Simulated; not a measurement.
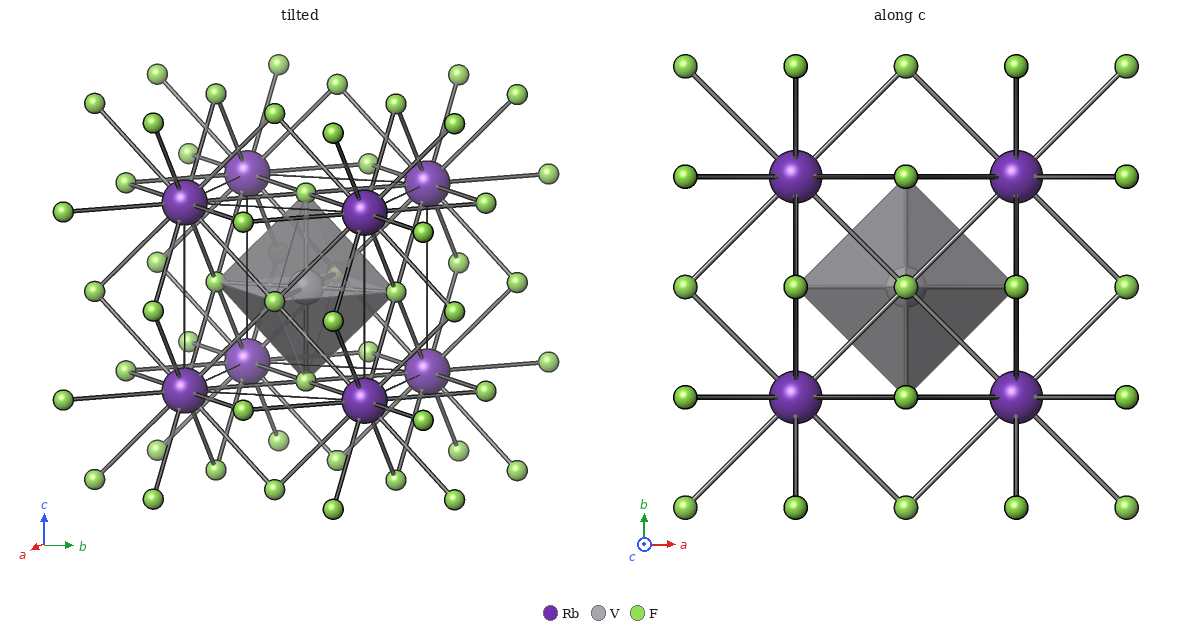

An orthographic polyhedral view of the structure, slightly off an axis and along the c axis. The frame is the conventional unit cell; atoms at its boundary are shown with their periodic copies. Some neighbours outside the box are added.

What is this?

Formula: RbVF3. Space group: Pm-3m (No. 221). Lattice: primitive cubic. The prototype is cubic perovskite. Atoms per cell: 5 (1 Rb, 1 V, 3 F). The polyhedra are VF6 octahedra; they share corners. Rb is linked to twelve F in a cuboctahedral arrangement. The V atoms are each bonded to six F in an octahedral arrangement. F is coordinated by four Rb and two V in a distorted octahedral arrangement. The bonds build a three-dimensional framework.

Its origin is a structure as deposited in the Crystallography Open Database. The structure drawn was relaxed with DFT PBE, scalar-relativistic, plane waves, PAW.

The PBE cell relaxation behind this (10 atoms in its input) took 71 s on one thread of Arm Neoverse V2, with a peak memory of 0.61 GiB. The host was shared, so the time is rough. The program was a development build.
